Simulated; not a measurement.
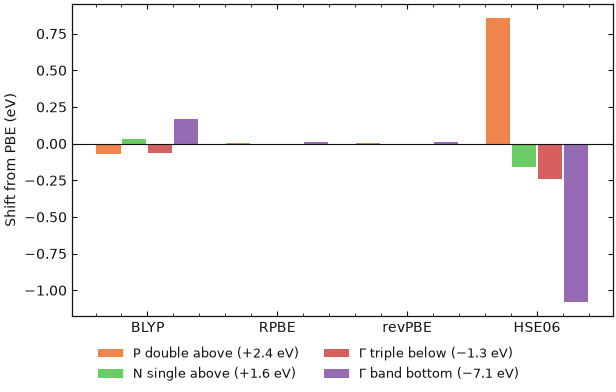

Levels near the Fermi level of bcc Mo, space group Im-3m, 1 atom in the primitive cell (cubic a = 3.168 Å), a metal, by five methods on one cell, as shifts from PBE. Each level is counted from the Fermi level of its run and named by k point, degeneracy (spin aside) and side; the legend gives its PBE energy; the band bottom is the lowest valence level above the core-like shells.

### Which method departs most from PBE, and how?

HSE06: it moves P double above by +0.86 eV, N single above by −0.16 eV, Γ triple below by −0.24 eV and Γ band bottom by −1.08 eV. Exact exchange pushes filled levels down from the Fermi level and so widens the occupied bands. At these levels the other methods stay within 0.17 eV of PBE.

### How does the occupied bandwidth compare?

The Fermi level lies 6.96 eV (BLYP), 7.13 eV (PBE), 7.12 eV (RPBE), 7.12 eV (revPBE) and 8.21 eV (HSE06) above the band bottom.

```csv
method,P double above (eV),N single above (eV),Γ triple below (eV),Γ band bottom (eV)
BLYP,2.36,1.63,−1.35,−6.96
PBE,2.43,1.60,−1.29,−7.13
RPBE,2.43,1.60,−1.29,−7.12
revPBE,2.43,1.60,−1.29,−7.12
HSE06,3.29,1.44,−1.53,−8.21
```

Settings. BLYP: built-in PAW, 12×12×12 k mesh, 420 eV cutoff, Fermi-Dirac smearing of 0.05 eV. PBE: built-in PAW, 12×12×12 k mesh, 420 eV cutoff, Fermi-Dirac smearing of 0.05 eV. RPBE: RPBE with D4 dispersion, built-in PAW, 12×12×12 k mesh, 420 eV cutoff, Fermi-Dirac smearing of 0.05 eV. revPBE: built-in PAW, 12×12×12 k mesh, 420 eV cutoff, Fermi-Dirac smearing of 0.05 eV. HSE06: built-in PAW, 8×8×8 k mesh, 420 eV cutoff, Fermi-Dirac smearing of 0.05 eV. No run carries moments or holds spin-orbit coupling.

BLYP, RPBE, revPBE and HSE06: the PAW data sets were made with another functional. HSE06: the k mesh is thin for exact exchange. The meshes or smearings differ, which moves the Fermi levels.

Wall-clock times: PBE single point, 0.48 s on 2 threads; RPBE+D4 single point, 0.61 s on 2 threads; BLYP band structure, 1.1 s on 2 threads; revPBE band structure, 1.4 s on 2 threads; HSE06 single point, 22 s on one NVIDIA H100 GPU, with 2 threads. They ran on 2 threads of various AMD EPYC, Arm Neoverse and Intel Xeon processors, plus one NVIDIA H100 GPU for one of the runs. The times give a sense of scale, and aren't a controlled comparison. The hosts were shared, and the program was a development build.
